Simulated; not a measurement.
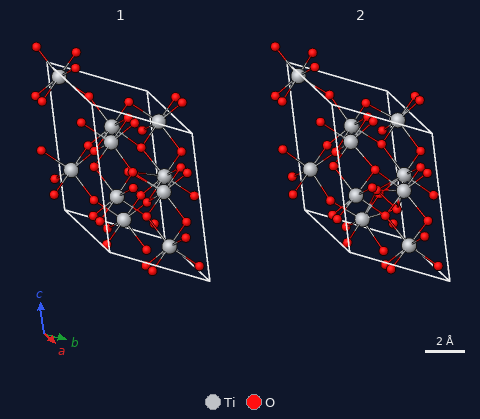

Two geometries of a defect cell of composition Ti$_{10}$O$_{21}$, drawn at one scale. One is the start of a relaxation, the other its converged end. Style: ball-and-stick. Shown: the cell of the calculation (origin shifted), slightly off an axis.

Theory: DFT PBE, scalar-relativistic, plane waves, PAW. Settings: plane-wave cutoff 420 eV; k-point mesh 2 × 2 × 2; occupations gaussian; smearing width 0.02 eV; mesh shifted by (0.5, 0.5, 0.5); no spin polarisation; atoms relaxed in a fixed cell; force threshold 0.03 eV/Å; at most 40 steps.

Which geometry has the lower energy?

Answer. Structure 2 is the relaxed one. Atoms near the defect were shaken at random by about 0.05 Å in each direction, so part of the fall in energy undoes that. Over 9 geometry steps the energy falls by 4.144 eV per cell of the calculation. Largest force component: 3.8 eV/Å at the start, 0.0094 eV/Å at the end. The largest move is that of an O atom, 1.06 Å along [0 1 −2]. By element the largest moves are O 1.06 Å, Ti 0.09 Å. The cell doesn't change. Near-neighbour distances that change, for instance: O–Ti 2.883 → 2.149 Å, O–O 1.877 → 1.455 Å, O–Ti 2.532 → 2.135 Å, O–Ti 2.440 → 2.149 Å. New near contacts form, among them: O–Ti (2.88 → 2.15 Å). Bond angles that change, for instance: Ti–O–Ti 158.6° → 133.2°, O–Ti–O 93.7° → 115.8°, Ti–O–Ti 76.5° → 94.7°.

Limits of the set-up: the periodic images lie only 7.7 Å apart, so the values are limited by the cell's size.

Timing: the PBE relaxation behind this (31 atoms in its input) took 77 s of wall time on 8 threads of Arm Neoverse V2, with a peak memory of 1.3 GiB. Launch command: `dft run input.yaml --threads 8 --pin off --max-ram 16384MiB --backend cpu --events-out ev --progress --plain --runs-dir out`. The host was shared, so the time is rough. The program was a development build.
